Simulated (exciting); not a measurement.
**Energy of LiH along an even scaling of the cell**

System: LiH (Fm-3m, 2 atoms in the cell).
Method: Kohn-Sham DFT of a periodic cell, PBE, all-electron LAPW+lo, shipped species files, no spin polarisation (exciting sodium).

The 7 runs differ only in the geometry, by an even scaling of the cell at fixed fractional positions. The structure derives from an entry of the Crystallography Open Database.

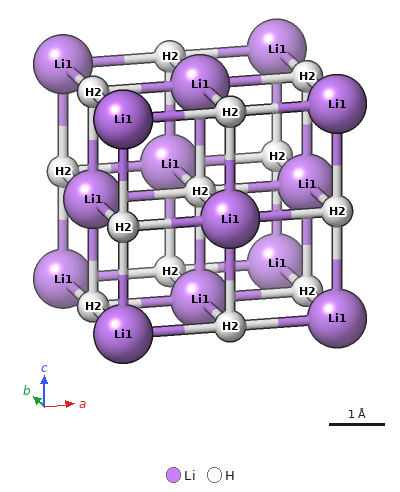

Figure 1. The structure of run 4 (ball-and-stick view of the cell 4 times as large as that of the calculation, set on its symmetry axes, seen slightly off an axis; atoms are numbered from 1 in the order of the input).

## Input of run 4
```
<input>
  <title>LiH</title>
  <structure speciespath="./" tshift="false">
    <crystal scale="1">
      <basevect>0.000000000000 3.848899684332 3.848899684332</basevect>
      <basevect>3.848899684332 0.000000000000 3.848899684332</basevect>
      <basevect>3.848899684332 3.848899684332 0.000000000000</basevect>
    </crystal>
    <species speciesfile="Li.xml" rmt="1.7">
      <atom coord="0.000000000000 0.000000000000 0.000000000000"/>
    </species>
    <species speciesfile="H.xml" rmt="1.1">
      <atom coord="0.500000000000 0.500000000000 0.500000000000"/>
    </species>
  </structure>
  <groundstate do="fromscratch" ngridk="11 11 11" rgkmax="5" gmaxvr="14" lmaxapw="10" lmaxmat="10" lmaxvr="8" xctype="GGA_PBE" stype="Fermi Dirac" swidth="0.00183747" nempty="10" ValenceRelativity="zora" epsengy="1e-05" epspot="1e-05" maxscl="60" tforce="true" outputlevel="normal"/>
</input>
```

Command:
```bash
OMP_NUM_THREADS=1 exciting_smp
```

Lattice vectors (Å) and fractional positions of run 4:
```
   0.000000    2.036750    2.036750
   2.036750    0.000000    2.036750
   2.036750    2.036750    0.000000
Li  0.000000  0.000000  0.000000
H   0.500000  0.500000  0.500000
```

Run 2 has the same physical settings and fractional positions; its lattice vectors (Å) are:
```
   0.000000    2.009223    2.009223
   2.009223    0.000000    2.009223
   2.009223    2.009223    0.000000
```

## Results, with one run withheld

| run | volume per atom (Å³) | free energy per atom, from the lowest run given (meV) | gap on the mesh (eV) |
| --- | --- | --- | --- |
| 1 | 7.942 | 0.00 | 3.18 |
| 2 | 8.111 | ? | ? |
| 3 | 8.280 | 0.57 | 3.20 |
| 4 | 8.449 | 1.96 | 3.21 |
| 5 | 8.618 | 3.99 | 3.22 |
| 6 | 8.787 | 6.62 | 3.23 |
| 7 | 8.956 | 9.75 | 3.24 |

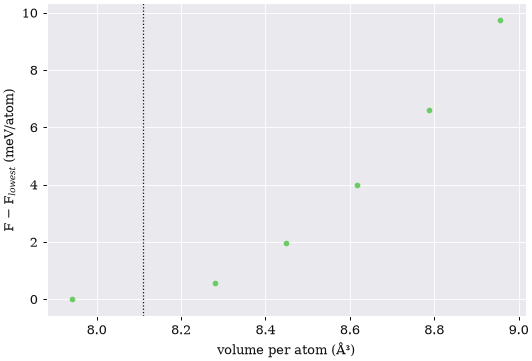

Figure 2. Free energy per atom of the runs given; the dotted line marks run 2.

What should run 2 give?

A cubic polynomial in V^(−2/3) (the Birch–Murnaghan form), fitted to the 6 runs given, misses them by at most 0.01 meV per atom. With x = V^(−2/3) − 0.24020 Å⁻², it reads F = 2.4486 − 595.19 x + 33893 x² − 3449.2 x³ (meV per atom). At run 2 it gives −0.11 meV per atom, and the run itself gives −0.11. The fit has its minimum at 8.049 Å³ per atom, where V d²F/dV² gives 37.1 GPa: the bulk modulus at this level, since symmetry fixes the shape and the positions. The gap on the mesh goes, without turning, from 3.18 eV in run 1 to 3.24 eV in run 7; run 2 has 3.19 eV. These are gaps of this functional on this mesh, which can miss the band edges; they aren't the measured gap.

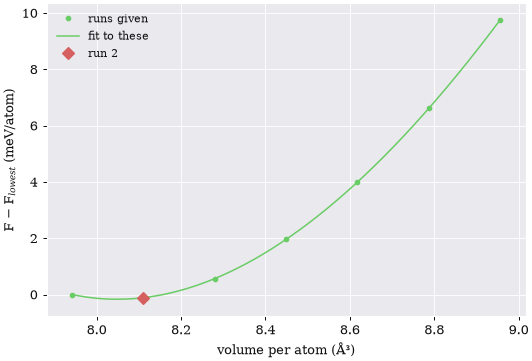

Figure 3. The fit and the withheld run.

## Some lines of the output (run 2)
```
[...]
 Estimated fundamental gap                  :         0.11729157
 Absolute change in total energy   (target) :  0.982102E-04  ( 0.100000E-04)
 Total energy                               :        -8.13616564
 Fermi energy                               :         0.05447159
 Estimated fundamental gap                  :         0.11729069
 Absolute change in total energy   (target) :  0.394556E-05  ( 0.100000E-04)
 Total energy                               :        -8.13616517
 Fermi energy                               :         0.05447146
 Estimated fundamental gap                  :         0.11729084
 Absolute change in total energy   (target) :  0.475629E-06  ( 0.100000E-04)
 Total energy                               :        -8.13616523
 Fermi energy                               :         0.05447147
 Estimated fundamental gap                  :         0.11729083
 Absolute change in total energy   (target) :  0.636299E-07  ( 0.100000E-04)
```

Wall time of the runs with 2 atoms in the input: PBE equation of state (6 runs), 27 to 33 s each; PBE single point, 29 s. They ran on one thread of Arm Neoverse V2. This isn't a like-for-like benchmark. The hosts were shared with other jobs, which can slow a run.
